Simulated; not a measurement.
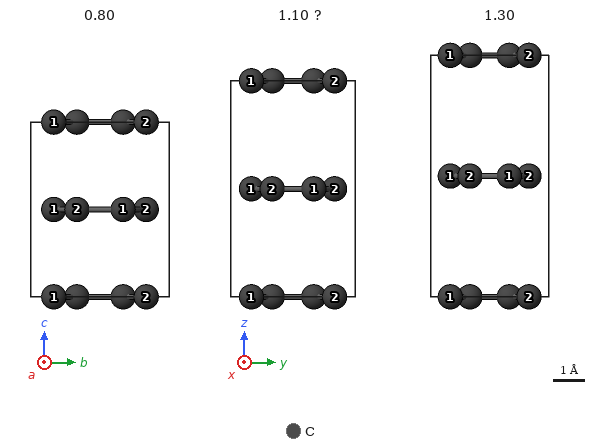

Energy scan for a crystal of C (Fmmm), in which the ratio of the cell's length along z to its lengths across, counted as 1 for the reference, is changed at fixed volume (a c/a path), with the atoms kept at their fractional coordinates. x, y and z are the Cartesian axes of the input. The picture is a ball-and-stick view of the conventional cell (4 times the calculation's cell), repeated 1 × 1 × 1 with one cell outlined, seen along the a axis. Lengths and directions refer to the drawn axes.

Theory: DFT LDA, scalar-relativistic, plane waves, PAW. Set-up: plane-wave cutoff 420 eV; k-point mesh 14 × 14 × 14; occupations gaussian; smearing width 0.05 eV; no spin polarisation. Energies (free energies at the smearing named) are counted from the cell as listed in its source, which wasn't relaxed.

| axial ratio over its reference value | energy change (meV/atom) |
| --- | --- |
| 0.80 | 425 |
| 0.85 | 239 |
| 0.92 | 73 |
| 0.96 | 22 |
| 1.00 | 0 |
| 1.05 | 9 |
| 1.10 | ? |
| 1.20 | 247 |
| 1.30 | 557 |

Question: Fill in the missing row.

Answer: A straight line between the two neighbours gives 88 meV/atom. A cubic through the four nearest rows (1.00, 1.05, 1.20, 1.30) gives, with Lagrange weights, (−0.3333)(0) + (1.0667)(9) + (0.3333)(247) + (−0.0667)(557) = 55 meV/atom. The calculation gives 55 meV/atom, so the cubic is right to the digits shown and the straight line 33 meV/atom too high, as the curve bends upwards here.

The whole profile:

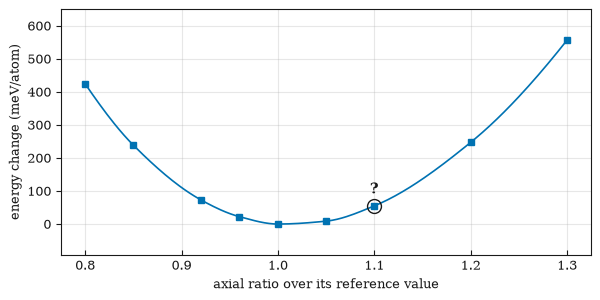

Limits of the set-up: without a dispersion correction the spacing of layers or molecules that only dispersion holds together is unreliable.

Time and hardware: 9 of the runs behind this (LDA single point; inputs of 2 atoms) took 7.2 to 10 s of wall time each (median 7.6 s), on one thread of Arm Neoverse N1. Launch command: `dft run input.yaml --threads 1 --pin off --max-ram 1228MiB --backend cpu --events-out ev --progress --plain --runs-dir out`. The hosts were shared, and the program was a development build.
